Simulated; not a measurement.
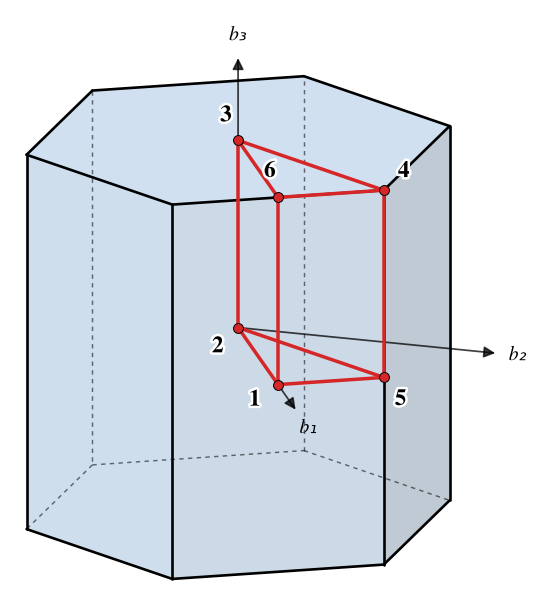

For PtF5, the geometry relaxed with the program, DFT PBE, scalar-relativistic, plane waves, PAW; the starting structure was generated, so it need not be a known form of this composition: the first Brillouin zone of a primitive hexagonal lattice (hP; extended symbol hP2) is drawn with its special points numbered. Geometry calculated from the standardised cell; symmetry tolerance 0.002 Å.

a = 4.649 Å, b = 4.649 Å, c = 3.833 Å, α = 90.00°, β = 90.00°, γ = 120.00°.

Labels and path follow the convention of Hinuma et al. (2017), as computed by seekpath; the arrows show the directions of the reciprocal primitive vectors b₁, b₂, b₃, in which coordinates are given.

**Give the label and coordinates of each numbered point.**

```csv
no.,label,coordinates
1,M,"(1/2, 0, 0)"
2,Γ,"(0, 0, 0)"
3,A,"(0, 0, 1/2)"
4,H,"(1/3, 1/3, 1/2)"
5,K,"(1/3, 1/3, 0)"
6,L,"(1/2, 0, 1/2)"
```

Time and hardware: the PBE cell relaxation behind this (6 atoms in its input) took 62 s of wall time on one thread of Intel Xeon Platinum 8488C (Sapphire Rapids), with a peak memory of 0.49 GiB. The host was shared, so the time is rough. The program was a development build.
